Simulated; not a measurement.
# Single-point calculation of Al

System: Al (I4/mmm, 1 atom in the cell).
Method: DFT PBE, scalar-relativistic, plane waves, PAW, no spin polarisation.

The structure derives from a Materials Project entry. Figures and captions count atoms from 1; the log counts them from 0 in places.

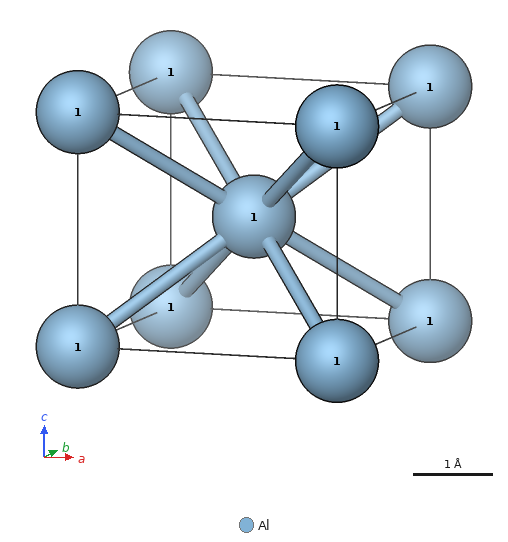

The input geometry (ball-and-stick view of the cell 2 times as large as that of the calculation, set on its symmetry axes, seen slightly off an axis; atoms are numbered from 1 in the order of the input).

Summary:

```json
{"quantity": "outcome", "value": "converged"}
{"quantity": "space group (tolerance 0.01 Å)", "value": "I4/mmm (139)"}
{"quantity": "electrons treated", "value": "3"}
{"quantity": "free energy", "value": "−537.4058 eV"}
{"quantity": "Fermi energy", "value": "6.887 eV"}
{"quantity": "gap on the k-point mesh", "value": "none (metallic)"}
{"quantity": "pressure", "value": "−4.56 GPa"}
{"quantity": "largest force (length of the vector)", "value": "under 0.001 eV/Å"}
{"quantity": "hardware", "value": "1 thread of Intel Xeon (Sapphire Rapids), 64 GiB of memory available, shared host"}
{"quantity": "wall time", "value": "5.2 s"}
{"quantity": "peak memory", "value": "0.44 GiB"}
```

The input:
```yaml
crystal:
  lattice:
    - [-1.7442948453, 1.7442948453, 1.5021867208]
    - [1.7442948453, -1.7442948453, 1.5021867208]
    - [1.7442948453, 1.7442948453, -1.5021867208]
  atoms:
    - { symbol: Al, position: [0.0, 0.0, 0.0] }
basis:
  ecutwfc: 420
kpoints:
  mp_grid: { grid: [22, 22, 22] }
hamiltonian:
  xc: pbe
scf:
  occupations: { method: gaussian, width: 0.15 }
output:
  forces: true
  stress: true
  eigenvalues: true
  write_density: true
  write_potential: true
  elf: true
  volumetric_format: npy
```

Command:
```bash
dft run input.yaml --threads 1 --pin off --max-ram 2048MiB --backend cpu --events-out ev --progress --plain --runs-dir out
```

The program's output:
```
Engine: dft, x86_64-unknown-linux-gnu
Pseudopotentials: kind: paw
Pseudopotential: Al, paw, valence charge 3, recommended cutoff 420 eV (normal), Al.paw
Functional definition: PBE
  parameter kappa = 0.804
  parameter beta = 0.06672455060314922
  exchange = pbe_x(kappa = kappa, mu = beta*pi^2/3)
  correlation = pbe_c(beta = beta)
Crystal: 1 atoms, lattice volume = 18.282 Å³
Basis set: ecut = 420 eV, 349 PW (Γ), exchange–correlation on 40×40×40 points (8 copies of the dense FFT grid, shifted against one another)
Bands: 6, of which v1, the nominal top of the filled ones, is band 2 counted from 1 (1 counted from 0)
Symmetry: 16 space group operations
Space group: I4/mmm (ITA 139), of the structure as read, at distance tolerance 2.6e-5 Å
k-points: 834 of 10648
Non-local potential: Al, projectors of the file, l = 0: 2, l = 1: 2, l = 2: 1
PAW form: soft (Blöchl's): semilocal exchange-correlation on the pseudo side does not see the compensation charge
PAW one-centre angular grid: Al, 110 points (default); XC on 64 Gauss nodes
Initial density: superposition of atomic densities (neutral atoms: chi_scale 0, normalization atom), corrected by the library's trained network
Initial wavefunctions: pseudopotential atomic-orbital guess
Functional: x = pbe(κ = 0.804, μ = 0.2195149727645171), c = pbe(β = 0.06672455060314922)
SCF iter   1: F=—  HF=-537.405793 eV  |F-HF|=—  |Δ(HF+E_count)|=         —  Δρ=8.60e-4  dr2=1.27e-4  ethr=1.77e-3  ⟨swp⟩=4.6  Hψ=42241  notcnv=0
preconditioner: auto → none  [metal: Δε(μ)=0.003 eV  Ē_g=12.368 eV  σ=0.150 eV  W_gap=0.01  n_scr=0 (ndim 8)  ℏωp=15.0 eV  f_vac=0.000  D(μ)=0.48/eV (n_scr^D=0)]
SCF iter   2: F=—  HF=-537.405784 eV  |F-HF|=—  |Δ(HF+E_count)|=   9.15e-6  Δρ=4.16e-4  dr2=2.91e-5  ethr=4.24e-6  ⟨swp⟩=1.6  Hψ=12269  notcnv=0  defer=1
SCF iter   3: F=—  HF=-537.405784 eV  |F-HF|=—  |Δ(HF+E_count)|=   3.00e-7  Δρ=1.87e-5  dr2=6.55e-8  ethr=9.70e-7  ⟨swp⟩=1.8  Hψ=5690  notcnv=0  defer=1
iter 4 did not close the SCF: its close was put off for the readings that it lacked (scf_convergence_deferred on its scf_iter line)
SCF iter   4: F=-537.405784 eV  HF=-537.405784 eV  |F-HF|=2.11e-9  |Δ(HF+E_count)|=   1.48e-8  Δρ=3.80e-6  dr2=1.06e-9  ethr=2.18e-9  ⟨swp⟩=1.3  Hψ=4994  notcnv=0  defer=1
iter 5 did not close the SCF: its close was put off for the readings that it lacked (scf_convergence_deferred on its scf_iter line)
SCF iter   5: F=-537.405784 eV  HF=-537.405784 eV  |F-HF|=3.64e-12  |Δ(HF+E_count)|=   2.23e-9  Δρ=2.21e-7  dr2=5.21e-12  ethr=3.53e-11  ⟨swp⟩=2.1  Hψ=5970  notcnv=0  defer=1
SCF iter   6: F=-537.405784 eV  HF=-537.405784 eV  |F-HF|=0.00e0  |Δ(HF+E_count)|=  3.98e-12  Δρ=1.42e-8  dr2=3.25e-14  ethr=1.00e-12  ⟨swp⟩=3.9  Hψ=18549  notcnv=0
SCF 1 converged in 6 iterations: F = -537.405784 eV  dr2 = 3.25e-14
  greatest PAW one-centre occupation: 0.461 electrons in one spin orbital (limit 2), on the Al atom at site 0 (counted from 0), in its partial waves of l = 0
SCF converged after 6 iterations
Free energy (F): -537.405784 eV
Harris-Foulkes:  -537.405784 eV  (|F-HF|=0.00e0)
Internal energy: -537.400356 eV  (E = F + TS)
E sigma→0 (E₀):  -537.403070 eV
Entropy (-TS):   -0.005428 eV (-5.428 meV/atom)
Fermi energy:    6.886746 eV
--- Per-component energies (eV) ---
  E_band       = 8.317926
  E_kinetic    = 21.290990
  E_local      = 8.150075  (includes V_loc(G=0)·N_el)
  E_nonlocal   = 10.358910
  E_hartree    = 0.087410
  E_xc         = -39.092043
  E_vxc        = -28.105330  (∫ρ·V_xc dr)
  E_paw        = -467.202487  (= ΣΔE_a)
  E_vpaw       = -3.551538  (= ΣTr[D̂ρ^β])
  E_aug_tail   = -0.000002  (compensation charges beyond the density's cutoff)
  E_ewald      = -70.993210
  E_smearing   = -0.005428  (= −TS)
  E_closure    = 0.000000  (closes the sum)
  Σ components = -537.405784   (vs F -537.405784, Δ=0.00e0)
--- Forces (eV/Å), atoms counted from 1 ---
  atom   1  Al     0.00000000     0.00000000     0.00000000
  max |Σ_I F_I| component: 2.47e-32 eV/Å
--- Stress (GPa, compression-positive) ---
       -3.973767       0.000000       0.000000
        0.000000      -3.973767       0.000000
        0.000000       0.000000      -5.720918
  P = ⅓ Tr σ = -4.5562 GPa (-45.562 kbar)
--- Band table (eV; the first three rows and the last of 834) ---
  k-point 0: bands = ["-3.5257", "17.4753", "19.0007", "19.0007", "20.3626", "20.9184"]
  k-point 1: bands = ["-3.4755", "16.6433", "19.0264", "19.2084", "20.3053", "20.7212"]
  k-point 2: bands = ["-3.3251", "15.1446", "19.0994", "19.3601", "19.5696", "20.3482"]
  k-point 833: bands = ["7.4358", "7.4358", "8.8712", "9.3547", "11.4877", "13.4193"]
```

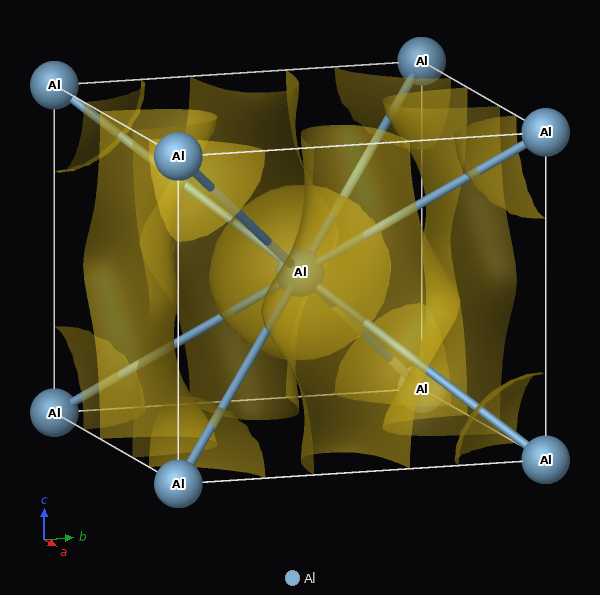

Isosurface of the ELF at 0.45 (yellow), seen slightly off an axis. Only the valence region is drawn (cores and ρ < 0.01 e/Å³ removed). Sticks mark near contacts. The outline is the cell set on symmetry axes. Profiles from the grid: Al–Al (2.89 Å): the ELF is about 0.65 at the midpoint (metallic bonding. The plotted fields are those of the smooth pseudo-waves, so they aren't physical inside the PAW spheres.

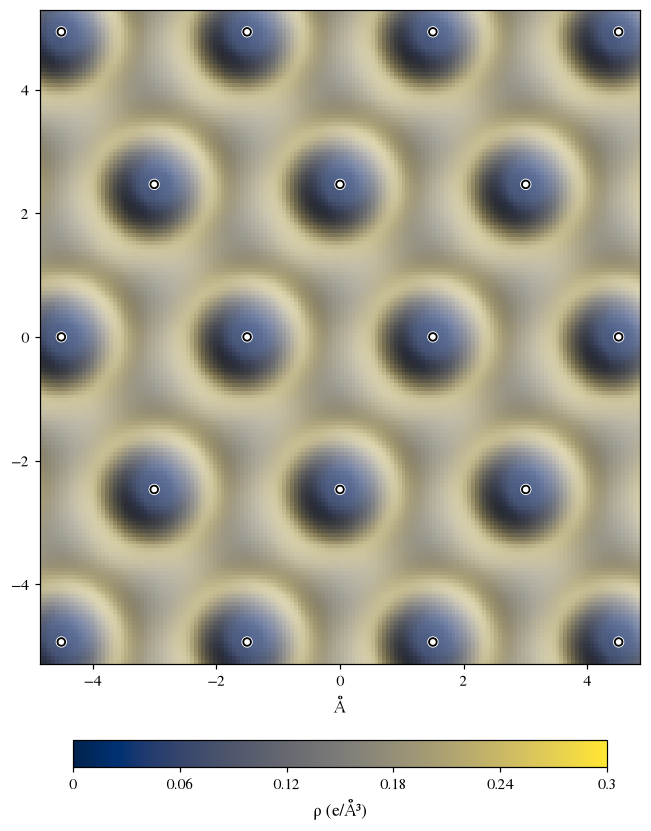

Valence electron density on the (110) plane of the conventional cell. Circles mark the nuclei in the plane (Al). The section cuts through Al sites. Al–Al (2.89 Å): ρ is about 0.19 e/Å³ halfway. Away from the nuclei the density in this plane falls to 0.16 e/Å³ at its lowest.
